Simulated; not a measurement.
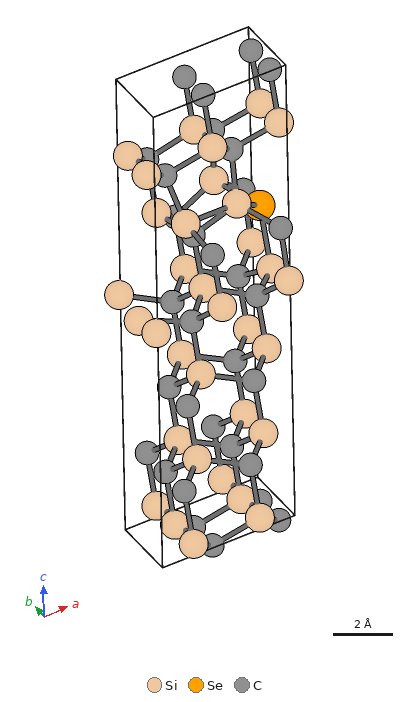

Fig. 1: The structure as given in the input (ball-and-stick view of the cell of the calculation, seen slightly off an axis). Near neighbours in the crystal (not all of them lie inside the picture): Si has 4 C at 1.85 to 1.90 Å; Si has 3 C at 1.85 Å and 1 Se at 2.25 Å; Si has 3 C at 1.86 Å, 1 Se at 2.30 Å and 2 Si at 2.37 Å; Se has 4 Si at 2.25 to 2.30 Å; C has 4 Si at 1.85 to 1.90 Å.

**Single-point calculation of Si24C23Se (charge +1) (part 1 of 2)**

Si24C23Se (defect cell, 48 atoms in the cell, total charge +1), computed with DFT PBE, scalar-relativistic, plane waves, PAW, spin-polarised.

The structure derives from an entry of the Crystallography Open Database.

The program's output:
```
Engine: dft, x86_64-unknown-linux-gnu
Pseudopotentials: kind: paw
Pseudopotential: Si, paw, valence charge 4, recommended cutoff 420 eV (normal), Si.paw
Pseudopotential: Se, paw, valence charge 16, recommended cutoff 420 eV (normal), Se.paw
Pseudopotential: C, paw, valence charge 4, recommended cutoff 420 eV (normal), C.paw
Functional definition: PBE
  parameter kappa = 0.804
  parameter beta = 0.06672455060314922
  exchange = pbe_x(kappa = kappa, mu = beta*pi^2/3)
  correlation = pbe_c(beta = beta)
Crystal: 48 atoms, lattice volume = 496.605 Å³
Basis set: ecut = 420 eV, 9737 PW (Γ), exchange–correlation on 90×90×216 points (8 copies of the dense FFT grid, shifted against one another)
Bands: 150, of which v1, the nominal top of the filled ones, is band 102 counted from 1 (101 counted from 0)
Symmetry: 1 space group operations
Space group: P1 (ITA 1), of the structure as read, at distance tolerance 7.9e-5 Å
Magnetic group: BNS 1.1 (UNI 1), of the structure as read, at distance tolerance 7.9e-5 Å
k-points: 8
Non-local potential: Si, projectors of the file, l = 0: 2, l = 1: 2, l = 2: 2
Non-local potential: Se, projectors of the file, l = 0: 2, l = 1: 2, l = 2: 3, l = 3: 1
Non-local potential: C, projectors of the file, l = 0: 2, l = 1: 2, l = 2: 1
PAW form: soft (Blöchl's): semilocal exchange-correlation on the pseudo side does not see the compensation charge
PAW one-centre angular grid: Si, 110 points (default); XC on 64 Gauss nodes
PAW one-centre angular grid: Se, 590 points (default); XC on 64 Gauss nodes
PAW one-centre angular grid: C, 110 points (default); XC on 64 Gauss nodes
Initial density: superposition of atomic densities (chi_scale 0.1, normalization cell)
Starting moments: Σ|m| = 1 μB on 5 of 48 sites
Initial wavefunctions: pseudopotential atomic-orbital guess
Functional: x = pbe(κ = 0.804, μ = 0.2195149727645171), c = pbe(β = 0.06672455060314922)
SCF iter   1: F=—  HF=-26559.875786 eV  |F-HF|=—  |Δ(HF+E_count)|=         —  Δρ=7.78e-2 (↑7.78e-2 ↓7.73e-2)  dr2=1.48e2  dr2_m=8.10e-2  M=0.495 μB ∫|m|=0.532 μB  β_m=0.30  ethr=3.10e-3  ⟨swp⟩=6.0  Hψ=10711  notcnv=0  defer=324
preconditioner: auto → Resta (q_TF=auto, 2.350 Å⁻¹)  ε∞=4.2  [insulator: Δε(μ)=0.106 eV  Ē_g=12.898 eV  σ=0.050 eV  W_gap=0.63  n_scr=102 (ndim 8)  ℏωp=23.1 eV  f_vac=0.000  D(μ)=7.95/eV (n_scr^D=42)  ε∞_Penn≈4.2]
spin=Collinear: Resta preconditioning applied to the charge; magnetization (m = ρ↑ − ρ↓) channel mixes plain (no charge-response kernel on spin).
SCF iter   2: F=—  HF=-26528.083073 eV  |F-HF|=—  |Δ(HF+E_count)|=    3.18e1  Δρ=4.31e-2 (↑4.31e-2 ↓4.28e-2)  dr2=4.49e1  dr2_m=3.98e-2  M=0.500 μB ∫|m|=0.530 μB  β_m=0.30  ethr=3.10e-3  ⟨swp⟩=2.8  Hψ=4514  notcnv=0  defer=654
SCF iter   3: F=—  HF=-26515.342350 eV  |F-HF|=—  |Δ(HF+E_count)|=    1.27e1  Δρ=1.51e-2 (↑1.51e-2 ↓1.50e-2)  dr2=3.24e0  dr2_m=2.65e-2  M=0.724 μB ∫|m|=0.768 μB  β_m=0.30  ethr=3.10e-3  ⟨swp⟩=3.3  Hψ=4231  notcnv=0  defer=660
SCF iter   4: F=—  HF=-26515.035520 eV  |F-HF|=—  |Δ(HF+E_count)|=   3.07e-1  Δρ=6.71e-3 (↑6.54e-3 ↓6.71e-3)  dr2=8.17e-1  dr2_m=9.11e-3  M=0.500 μB ∫|m|=0.526 μB  β_m=0.30  ethr=1.59e-3  ⟨swp⟩=3.1  Hψ=2405  notcnv=0  defer=660
SCF iter   5: F=—  HF=-26515.048201 eV  |F-HF|=—  |Δ(HF+E_count)|=   1.27e-2  Δρ=2.27e-3 (↑2.11e-3 ↓2.27e-3)  dr2=4.01e-1  dr2_m=4.61e-3  M=0.500 μB ∫|m|=0.523 μB  β_m=0.30  ethr=4.03e-4  ⟨swp⟩=2.0  Hψ=2544  notcnv=0  defer=662
SCF iter   6: F=—  HF=-26515.014312 eV  |F-HF|=—  |Δ(HF+E_count)|=   3.39e-2  Δρ=1.29e-3 (↑1.18e-3 ↓1.29e-3)  dr2=6.90e-2  dr2_m=2.37e-3  M=0.500 μB ∫|m|=0.521 μB  β_m=0.30  ethr=1.98e-4  ⟨swp⟩=3.6  Hψ=2429  notcnv=0  defer=662
SCF iter   7: F=—  HF=-26515.011174 eV  |F-HF|=—  |Δ(HF+E_count)|=   3.14e-3  Δρ=7.90e-4 (↑6.90e-4 ↓7.90e-4)  dr2=8.35e-3  dr2_m=1.24e-3  M=0.500 μB ∫|m|=0.520 μB  β_m=0.30  ethr=3.40e-5  ⟨swp⟩=2.9  Hψ=3301  notcnv=0  defer=661
Mixer restart at iter 7: flushing history
spin-set hold released at iteration 7 (site moments contracting): the magnetisation degrees of freedom join the quasi-Newton model from the next iteration; the mixer history was flushed
SCF iter   8: F=—  HF=-26515.011373 eV  |F-HF|=—  |Δ(HF+E_count)|=   2.00e-4  Δρ=5.60e-4 (↑4.91e-4 ↓5.60e-4)  dr2=2.78e-3  dr2_m=6.48e-4  M=0.500 μB ∫|m|=0.520 μB  β_m=0.58  ethr=4.11e-6  ⟨swp⟩=1.4  Hψ=2272  notcnv=0  defer=660
SCF iter   9: F=—  HF=-26515.012561 eV  |F-HF|=—  |Δ(HF+E_count)|=   1.19e-3  Δρ=1.37e-4 (↑1.23e-4 ↓1.37e-4)  dr2=1.51e-4  dr2_m=3.21e-5  M=0.500 μB ∫|m|=0.521 μB  β_m=0.73  ethr=1.37e-6  ⟨swp⟩=2.0  Hψ=3266  notcnv=0  defer=660
SCF iter  10: F=—  HF=-26515.012765 eV  |F-HF|=—  |Δ(HF+E_count)|=   2.04e-4  Δρ=2.67e-5 (↑2.37e-5 ↓2.67e-5)  dr2=9.47e-6  dr2_m=1.07e-6  M=0.500 μB ∫|m|=0.522 μB  β_m=0.80  ethr=7.43e-8  ⟨swp⟩=2.0  Hψ=3284  notcnv=0  defer=660
SCF iter  11: F=—  HF=-26515.012891 eV  |F-HF|=—  |Δ(HF+E_count)|=   1.26e-4  Δρ=9.01e-6 (↑9.01e-6 ↓7.88e-6)  dr2=1.03e-6  dr2_m=9.64e-8  M=0.500 μB ∫|m|=0.522 μB  β_m=0.87  ethr=4.66e-9  ⟨swp⟩=2.0  Hψ=3407  notcnv=0  defer=660
SCF iter  12: F=—  HF=-26515.012892 eV  |F-HF|=—  |Δ(HF+E_count)|=   1.01e-6  Δρ=1.59e-6 (↑1.52e-6 ↓1.59e-6)  dr2=6.71e-8  dr2_m=1.13e-9  M=0.500 μB ∫|m|=0.523 μB  β_m=0.79  ethr=4.93e-11  ⟨swp⟩=13.7  Hψ=16768  notcnv=0
SCF iter  13: F=—  HF=-26515.012892 eV  |F-HF|=—  |Δ(HF+E_count)|=   1.60e-8  Δρ=7.02e-7 (↑5.85e-7 ↓7.02e-7)  dr2=6.42e-9  dr2_m=5.13e-10  M=0.500 μB ∫|m|=0.523 μB  β_m=0.83  ethr=3.31e-11  ⟨swp⟩=3.0  Hψ=5716  notcnv=0
SCF iter  14: F=-26515.012892 eV  HF=-26515.012892 eV  |F-HF|=2.22e-10  |Δ(HF+E_count)|=   3.43e-9  Δρ=1.97e-7 (↑1.74e-7 ↓1.97e-7)  dr2=7.04e-10  dr2_m=4.15e-11  M=0.500 μB ∫|m|=0.523 μB  ethr=3.16e-12  ⟨swp⟩=3.0  Hψ=4828  notcnv=0
SCF 1 converged in 14 iterations: F = -26515.012892 eV  dr2 = 7.04e-10
  greatest PAW one-centre occupation: 1.000 electrons in one spin orbital (limit 2), on the Se atom at site 24 (counted from 0), in its partial waves of l = 2
```

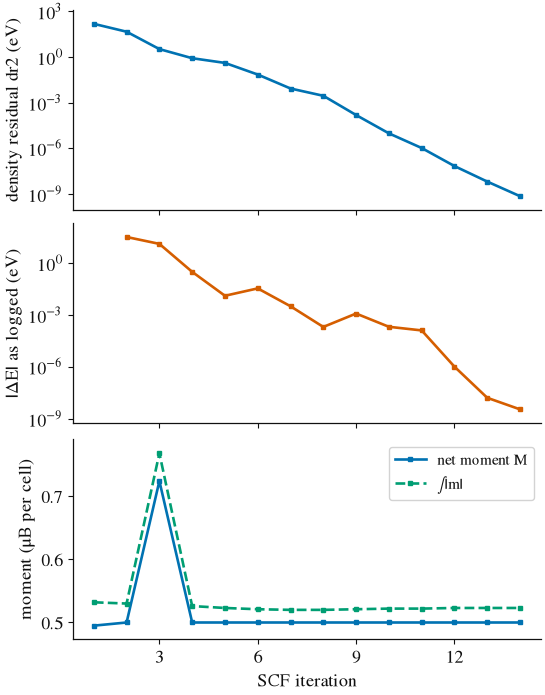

Fig. 2: Convergence of the self-consistent field: density residual dr2, size of the energy change and magnetic moment against the SCF iteration. The residual falls at every step. The net moment starts and ends at 0.5 μB per cell.

```
SCF converged after 14 iterations
Magnetization: 0.5000 μB (101.7500 up, 101.2500 down)
Absolute magnetization: 0.5215 μB (∫|ρ↑−ρ↓|, with the PAW one-centre terms)
Spin contamination: 0.0013 ħ² per cell (⟨S²⟩ above its minimum at these occupations)
Per-site moments (μB) at R_I (Å): [(0.0013169944744708278, 0.7689832070684888), (0.0019111541816781547, 0.7737121454837058), (0.0013411015118645305, 0.7690664154068743), (0.0013422335002558196, 0.7690633032346126), (-5.0217913343755905e-6, 0.7720307745077619), (0.0002286779778249787, 0.7737336250486143), (1.1957724084775048e-5, 0.7713669168977881), (1.2008400628649461e-5, 0.77136709641405), (5.294789356417815e-5, 0.7635081830863015), (0.001165638611851947, 0.7702428141824231), (0.0011939386163018122, 0.7702295925293523), (0.0011933462102859465, 0.7702460169165608), (4.878364593085659e-5, 0.7772802561659878), (0.0002952446860054948, 0.773418156995916), (0.00021851725843867605, 0.7730199817002974), (0.00021849867496733207, 0.7730149440510458), (0.016017045131729597, 0.767182548038992), (0.0014967840573429387, 0.7638378939607048), (0.015932730652033218, 0.7671558072689589), (0.0159211946452692, 0.7671719726270058), (0.00013440387032397826, 0.7724597211616445), (0.00010590871316133363, 0.774815870508331), (7.247606344862118e-5, 0.7739281837361055), (7.251138690224894e-5, 0.773924127654284), (0.018814606281738037, 0.9261613570358748), (0.022682887420321714, 0.7639753693428163), (0.022793535532074024, 0.7638378939607048), (0.022789637167686144, 0.7638629360840768), (8.414408946439253e-5, 0.7749334825289504), (0.0006759904472581236, 0.7739959962976042), (0.0004184459746810729, 0.7728935923607241), (0.00041796747811342216, 0.772893813281385), (0.0009568548929613412, 0.7758242919919127), (0.0026006253892853913, 0.7730149440510458), (0.0010590197223936755, 0.7754687512178567), (0.0010607430627588173, 0.7754698346291341), (0.0007481266417982075, 0.7638003616732141), (0.007826398825283895, 0.7737336250486143), (0.0008321599444608795, 0.7635193393906929), (0.0008332020880323701, 0.7635081830863015), (0.013455864614049387, 0.767182548038992), (0.0005909321925897866, 0.7813111776111721), (0.013704779236421815, 0.7671558072689589), (0.013704437203235371, 0.7671719726270058), (0.0006821679206753257, 0.7713669168977881), (0.0005001371878144245, 0.7758093148930054), (0.0005241694795648765, 0.7757976822396642), (0.0005242054843932897, 0.7757983926772093)]
Free energy (F): -26515.012892 eV
Harris-Foulkes:  -26515.012892 eV  (|F-HF|=2.22e-10)
Internal energy: -26515.003645 eV  (E = F + TS)
E sigma→0 (E₀):  -26515.008269 eV
Entropy (-TS):   -0.009247 eV (-0.193 meV/atom)
Fermi energy:    10.275137 eV
--- Per-component energies (eV) ---
  E_band       = 380.920746
  E_kinetic    = 3306.558668
  E_local      = -5457.672238  (includes V_loc(G=0)·N_el)
  E_nonlocal   = 620.773687
  E_hartree    = 2284.998688
  E_xc         = -2588.503103
  E_vxc        = -2664.139913  (∫ρ·V_xc dr)
  E_paw        = -16502.418563  (= ΣΔE_a)
  E_vpaw       = 5.403691  (= ΣTr[D̂ρ^β])
  E_aug_tail   = -0.000273  (compensation charges beyond the density's cutoff)
  E_ewald      = -8178.740513
  E_smearing   = -0.009247  (= −TS)
  E_closure    = 0.000000  (closes the sum)
  E_deformation_potential = 18.495110  (in the stress; not in F)
  Σ components = -26515.012892   (vs F -26515.012892, Δ=0.00e0)
--- Forces (eV/Å), atoms counted from 1 ---
  atom   1  Si    -0.00011452     0.45343870     0.46500722
  atom   2  Si     0.00039760    -0.00139813     1.72314355
  atom   3  Si    -0.39291555    -0.22608331     0.46228903
  atom   4  Si     0.39307043    -0.22634289     0.46226356
  atom   5  Si     0.00000426    -0.00940070    -0.38311263
  atom   6  Si    -0.00013447    -0.00147866    -0.52415335
  atom   7  Si     0.00748195     0.00507896    -0.38922409
  atom   8  Si    -0.00755243     0.00521942    -0.38934554
  atom   9  Si     0.00028338    -0.00094075    -0.62986391
  atom  10  Si     0.00008074     0.26681960    -0.81971801
  atom  11  Si     0.23237642    -0.13205825    -0.82031765
  atom  12  Si    -0.23212991    -0.13217166    -0.81962626
  atom  13  Si     0.00006084     0.00265640     0.32349476
  atom  14  Si    -0.00003047     0.01717927     0.22528004
  atom  15  Si     0.01236162    -0.00979777     0.23488522
  atom  16  Si    -0.01233289    -0.00971439     0.23433020
  atom  17  Si     0.00053568     2.74320268    -0.48016250
  atom  18  Si    -0.00093808    -0.00003854     0.89258606
  atom  19  Si    -2.37756747    -1.37450722    -0.48162150
  atom  20  Si     2.37557906    -1.37197556    -0.48017279
  atom  21  Si     0.00015955    -0.01869376    -0.05478525
  atom  22  Si    -0.00028004     0.01570347    -0.05935489
  atom  23  Si     0.03052339     0.00076221    -0.06979026
  atom  24  Si    -0.03061737     0.00106412    -0.06978145
  atom  25  Se     0.00207836     0.00170917     0.31813244
  atom  26  C     -0.00002386     0.65436311     0.68501424
  atom  27  C      0.56813680    -0.32699866     0.68485689
  atom  28  C     -0.56749419    -0.32573992     0.68416981
  atom  29  C     -0.00009165    -0.00101739    -0.06201756
  atom  30  C      0.00002209     0.00008501    -0.05018898
  atom  31  C     -0.00025207     0.00063220    -0.08356793
  atom  32  C      0.00051117     0.00059467    -0.08347677
  atom  33  C      0.00013073    -0.08381054    -0.39820373
  atom  34  C     -0.00022723    -0.00181225    -0.40888652
  atom  35  C      0.07131969     0.04187563    -0.39307480
  atom  36  C     -0.07154979     0.04188611    -0.39306028
  atom  37  C      0.00007908     0.01469246     0.49758507
  atom  38  C     -0.00020021    -0.00030427     0.79664362
  atom  39  C     -0.01180549    -0.00725348     0.49534454
  atom  40  C      0.01169423    -0.00702628     0.49426129
  atom  41  C     -0.00018806    -0.53899064    -0.65994822
  atom  42  C      0.00008771     0.00042242    -0.38771206
  atom  43  C      0.46845587     0.27026685    -0.65951450
  atom  44  C     -0.46890933     0.27029384    -0.65967852
  atom  45  C     -0.00005560     0.00735129     0.24173688
  atom  46  C      0.00009697     0.00922867     0.26077473
  atom  47  C      0.00114068    -0.00848457     0.26420162
  atom  48  C     -0.00125756    -0.00848684     0.26435076
  max |Σ_I F_I| component: 8.39e-6 eV/Å
--- Band table (eV; the first three rows and the last of 16) ---
  k-point 0 ↑: bands = ["-37.6891", "-37.6717", "-37.6715", "-37.6430", "-37.6430", "-6.3247", "-5.1332", "-5.0613", "-3.9303", "-3.5911", "-3.4036", "-2.6288", "-2.6265", "-2.0915", "-1.9740", "-1.9676", "-1.9539", "-1.7947", "-1.7396", "-1.6522", "-1.5535", "-1.5207", "-1.4534", "-1.0596", "-0.9644", "-0.8948", "-0.5323", "-0.5313", "-0.4892", "0.3486", "1.1539", "1.3576", "1.3589", "1.4016", "1.4997", "1.6149", "1.8886", "2.1545", "2.3237", "2.4179", "2.4245", "2.4642", "2.4694", "2.5897", "2.8988", "3.0871", "3.1180", "3.3390", "3.5862", "3.6421", "4.9277", "5.2156", "5.2538", "5.4431", "5.8463", "5.9683", "6.0372", "6.0623", "6.2721", "6.2737", "6.3509", "6.5195", "6.6605", "6.6675", "6.8311", "6.8997", "6.9123", "7.0182", "7.1677", "7.3245", "7.3715", "7.5064", "7.5364", "7.5562", "7.6042", "7.7351", "7.9218", "8.1264", "8.1609", "8.1937", "8.2341", "8.3537", "8.3983", "8.4098", "8.5551", "8.7522", "8.7573", "8.8810", "8.8911", "8.9169", "8.9175", "8.9855", "9.2266", "9.2378", "9.2688", "9.6060", "9.6141", "9.6970", "9.7055", "9.9638", "10.1270", "10.1341", "11.8091", "12.0057", "12.0192", "12.0864", "12.1459", "12.4960", "13.1438", "13.1551", "13.2932", "13.5612", "13.8023", "13.9459", "14.2630", "14.3441", "14.3601", "14.5397", "14.5492", "14.6089", "14.8583", "15.0315", "15.3131", "15.4029", "15.5223", "15.5600", "15.5927", "15.7306", "15.8254", "16.1314", "16.1322", "16.1871", "16.3513", "16.3722", "16.4487", "16.6163", "16.6588", "16.6749", "16.7524", "16.9523", "16.9693", "17.1395", "17.2353", "17.2636", "17.2703", "17.4078", "17.4174", "17.6581", "17.6582", "17.6941"]
```

Timing: the run behind this (48 atoms in its input) needed 2.4 min of wall time on 4 threads of Intel Xeon 6975P-C (Granite Rapids), with a peak memory of 2.5 GiB. Command: `dft run input.yaml --threads 4 --pin off --max-ram 10240MiB --backend cpu --events-out ev --progress --plain --runs-dir out`. The host was shared, and the program was a development build.
